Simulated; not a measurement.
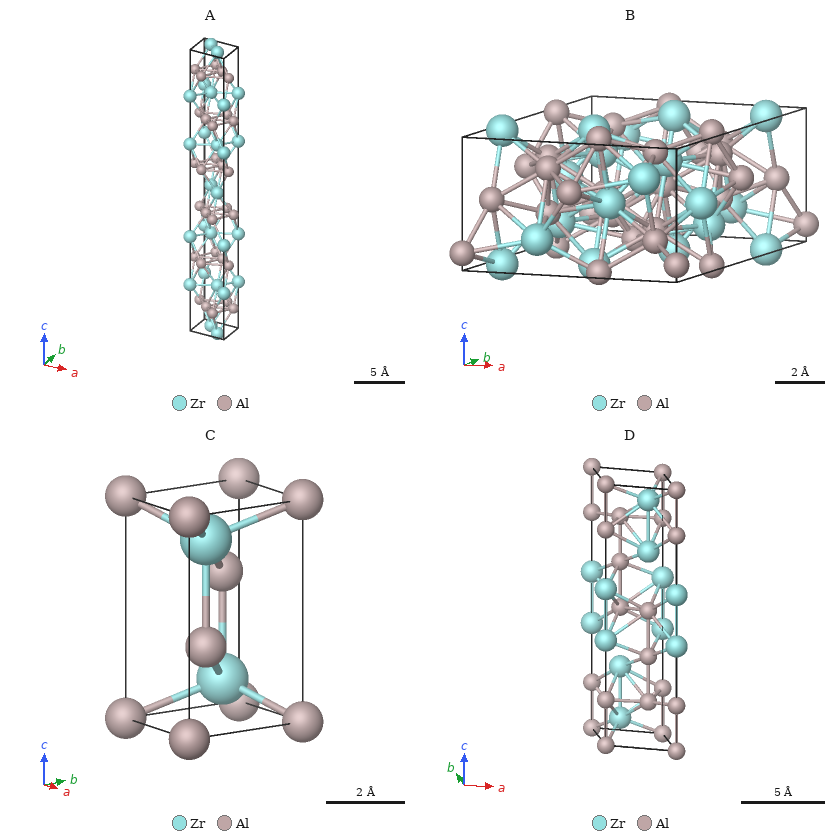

Four structures of Zr2Al3, each relaxed to rest (conventional cells in solid outline, small ones repeated, each panel with its own scale). Method: DFT PBE, scalar-relativistic, plane waves, PAW, without spin polarisation.

### Name the structure in each panel.

A: 30 atoms a cell on a rhombohedral (trigonal R) lattice, R-3c; B: 40 atoms a cell on a face-centred orthorhombic lattice, Fdd2; C: 5 atoms a cell on a primitive hexagonal lattice, P-3m1; D: 15 atoms a cell on a rhombohedral (trigonal R) lattice, R-3m.

### Rank them by energy, lowest first.

B, then D (+206 meV/atom), C (+471 meV/atom) and A (+744 meV/atom), energies at zero smearing.

### Collect the results in a table.

| panel | structure | E − E(lowest) (meV/atom) | volume (Å³/atom) | gap (eV) |
| --- | --- | --- | --- | --- |
| B | Fdd2 | 0 | 18.8 | metal |
| D | R-3m | 206 | 19.1 | metal |
| C | P-3m1 | 471 | 21.6 | metal |
| A | R-3c | 744 | 21.6 | metal |

Some of these may be structure types tried for this composition rather than known phases, and the most stable form need not be among them. Gaps are taken on the k-mesh, the band path or extra points of each run.

Timing: 4 timed runs behind this (PBE cell relaxation; inputs of 5 to 10 atoms) took 54 s to 5.3 min of wall time each, on one thread of various Intel Xeon processors. Launch command: `dft run input.yaml --threads 1 --pin off --max-ram 2560MiB --backend cpu --events-out ev --progress --plain --runs-dir out`. The hosts were shared, and the program was a development build.
